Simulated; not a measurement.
## A series of single points on TiSi$_{2}$

System: TiSi$_{2}$ (Fddd, 6 atoms in the cell).
Method: Kohn-Sham DFT of a periodic cell, r2SCAN, built-in PAW, no spin polarisation.

The 5 runs differ only in the geometry, by an even scaling of the cell at fixed fractional positions. The structure derives from a Materials Project entry.

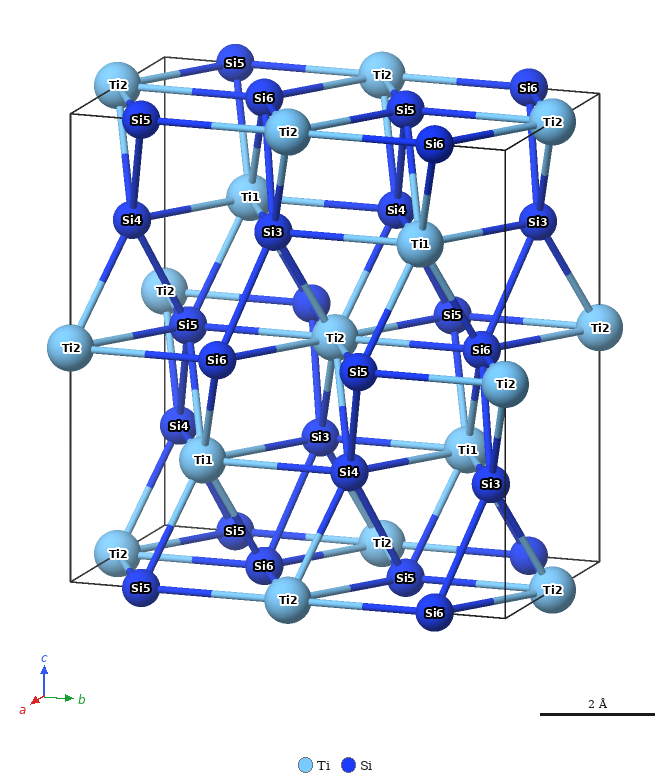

Figure 1. The structure of run 3 (ball-and-stick view of the cell 4 times as large as that of the calculation, set on its symmetry axes, seen slightly off an axis; atoms are numbered from 1 in the order of the input). An atom can appear more than once, as a periodic image.

### Input of run 3
```yaml
crystal:
  lattice:
    - [0.0, 4.089881136, 4.2342869207]
    - [2.3734744776, 0.0, 4.2342869207]
    - [2.3734744776, 4.089881136, 0.0]
  atoms:
    - { symbol: Ti, position: [0.75, 0.75, 0.75] }
    - { symbol: Ti, position: [0.5, 0.5, 0.5] }
    - { symbol: Si, position: [0.41256561, 0.08743439, 0.41256561] }
    - { symbol: Si, position: [0.08743439, 0.41256561, 0.08743439] }
    - { symbol: Si, position: [0.16256561, 0.83743439, 0.16256561] }
    - { symbol: Si, position: [0.83743439, 0.16256561, 0.83743439] }
hamiltonian:
  xc: r2scan
  pseudopotentials: { kind: paw }
kpoints:
  mp_grid: { grid: [7, 7, 7] }
scf:
  occupations: { method: fermi_dirac, width: 0.05 }
output:
  forces: true
  stress: true
  eigenvalues: true
```

Command:
```bash
dft run input.yaml --threads 2 --pin off --max-ram 5632MiB --backend cpu --events-out ev --progress --plain --runs-dir out
```

Run 4 differs from it as follows:
```diff
-    - [0.0, 4.089881136, 4.2342869207]
-    - [2.3734744776, 0.0, 4.2342869207]
-    - [2.3734744776, 4.089881136, 0.0]
+    - [0.0, 4.1175163063, 4.2628978354]
+    - [2.3895119538, 0.0, 4.2628978354]
+    - [2.3895119538, 4.1175163063, 0.0]
```

### Results, with one run withheld

```csv
run,volume per atom (Å³),"free energy per atom, from the lowest run given (meV)",pressure (GPa)
1,13.142,22.89,10.42
2,13.421,8.19,6.49
3,13.701,0.00,2.96
4,13.981,?,?
5,14.540,8.22,−5.63
```

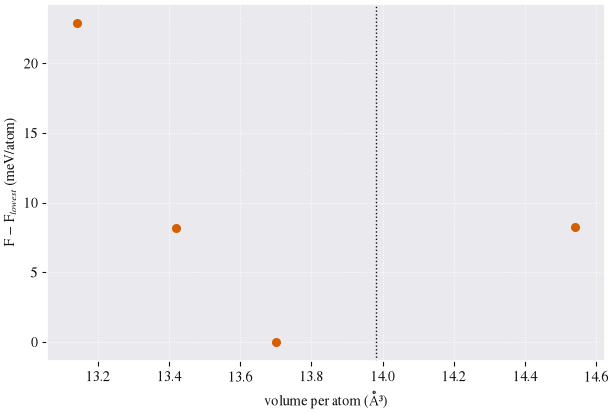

Figure 2. Free energy per atom of the runs given; the dotted line marks run 4.

Estimate the energy of run 4 from the others.

A quadratic polynomial in V^(−2/3) (the Birch–Murnaghan form), fitted to the 4 runs given, misses them by at most 0.03 meV per atom. With x = V^(−2/3) − 0.17479 Å⁻², it reads F = 0.29974 + 2330.7 x + 5.0166e+05 x² (meV per atom). At run 4 it gives −2.39 meV per atom, and the run itself gives −2.34. The slope of the fit gives a pressure −dF/dV of −0.21 GPa there, and the run prints −0.22 GPa. The fit has its minimum at 13.962 Å³ per atom, where V d²F/dV² gives 152 GPa. Cell shape and fractional positions are held, so this is the stiffness under even scaling; the relaxed bulk modulus wasn't computed.

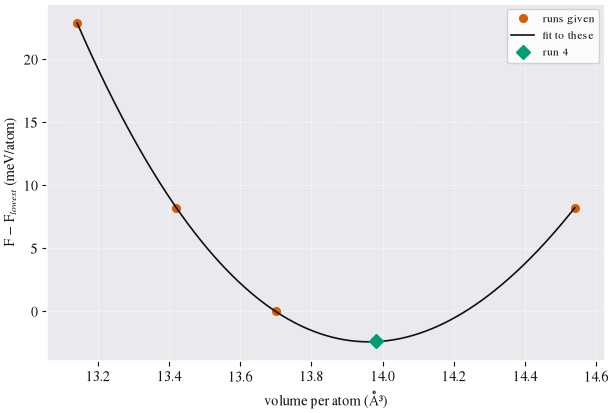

Figure 3. The fit and the withheld run.

### Output, shortened to warnings, some set-up lines, iterations and results (run 4)
```
Basis set: ecut = 500 eV, 2129 PW (Γ), exchange–correlation on 180×144×144 points (64 copies of the dense FFT grid, shifted against one another)
Symmetry: 8 space group operations
k-points: 64 of 343
Initial density: superposition of atomic densities (neutral atoms: chi_scale 0, normalization atom), corrected by the library's trained network
[...]
SCF iter   1: F=—  HF=-7568.058878 eV  |F-HF|=—  |Δ(HF+E_count)|=         —  Δρ=9.21e-3  dr2=5.96e-2  dr2_τ=5.05e-2  ethr=1.77e-3  ⟨swp⟩=6.4  Hψ=8558  notcnv=0  defer=3
SCF iter   2: F=—  HF=-7568.174854 eV  |F-HF|=—  |Δ(HF+E_count)|=   1.16e-1  Δρ=3.94e-3  dr2=1.27e-2  dr2_τ=8.97e-4  ethr=1.49e-4  ⟨swp⟩=2.4  Hψ=3769  notcnv=0  defer=35
SCF iter   3: F=—  HF=-7568.175312 eV  |F-HF|=—  |Δ(HF+E_count)|=   4.58e-4  Δρ=2.37e-3  dr2=4.47e-3  dr2_τ=6.59e-5  ethr=3.17e-5  ⟨swp⟩=1.0  Hψ=1629  notcnv=0  defer=35
SCF iter   4: F=—  HF=-7568.175179 eV  |F-HF|=—  |Δ(HF+E_count)|=   1.33e-4  Δρ=2.10e-4  dr2=3.18e-5  dr2_τ=8.44e-7  ethr=1.12e-5  ⟨swp⟩=2.0  Hψ=2399  notcnv=0  defer=35
SCF iter   5: F=—  HF=-7568.175191 eV  |F-HF|=—  |Δ(HF+E_count)|=   1.22e-5  Δρ=3.54e-5  dr2=6.87e-7  dr2_τ=4.71e-8  ethr=7.95e-8  ⟨swp⟩=2.1  Hψ=2584  notcnv=0  defer=35
SCF iter   6: F=-7568.175192 eV  HF=-7568.175192 eV  |F-HF|=2.70e-9  |Δ(HF+E_count)|=   3.57e-7  Δρ=7.56e-6  dr2=4.62e-8  dr2_τ=7.45e-10  ethr=2.50e-10  ⟨swp⟩=7.7  Hψ=7398  …
SCF 1 converged in 6 iterations: F = -7568.175192 eV  dr2 = 4.62e-8
SCF converged after 6 iterations
Free energy (F): -7568.175192 eV
Harris-Foulkes:  -7568.175192 eV  (|F-HF|=2.70e-9)
Internal energy: -7568.156445 eV  (E = F + TS)
E sigma→0 (E₀):  -7568.165819 eV
Entropy (-TS):   -0.018746 eV (-3.124 meV/atom)
Fermi energy:    12.674600 eV
--- Per-component energies (eV) ---
  E_band       = -245.102757
  E_kinetic    = 720.374601
  E_local      = -2015.232619  (includes V_loc(G=0)·N_el)
  E_nonlocal   = 111.421372
  E_hartree    = 879.437070
  E_xc         = -399.342523
  E_vxc        = -476.658467  (∫ρ·V_xc dr)
  E_paw        = -4191.490074  (= ΣΔE_a)
  E_vpaw       = -370.862001  (= ΣTr[D̂ρ^β])
  E_aug_tail   = 0.000203  (compensation charges beyond the density's cutoff)
  E_vtau       = 26.984139  (kinetic-family band-sum trace: ∫τ·v_τ [+ j·A + Jᵃ·Aᵃ] dr)
  E_ewald      = -2672.511829
  E_core_change = -0.812646  (= ΣΔE_core)
  E_smearing   = -0.018746  (= −TS)
  E_closure    = 0.000000  (closes the sum)
  Σ components = -7568.175192   (vs F -7568.175192, Δ=0.00e0)
--- Forces (eV/Å), atoms counted from 1 ---
  atom   1  Ti    -0.00000000     0.00000000    -0.00000000
  atom   2  Ti     0.00000000    -0.00000000     0.00000000
  atom   3  Si     0.00000000    -0.01570354    -0.00000000
  atom   4  Si     0.00000000     0.01570354     0.00000000
  atom   5  Si     0.00000000    -0.01570354    -0.00000000
  atom   6  Si     0.00000000     0.01570354     0.00000000
  max |Σ_I F_I| component: 1.39e-17 eV/Å
--- Stress (GPa, compression-positive) ---
        0.046063      -0.000000      -0.000000
       -0.000000      -1.037809       0.000000
       -0.000000       0.000000       0.333144
  P = ⅓ Tr σ = -0.2195 GPa (-2.195 kbar)
```
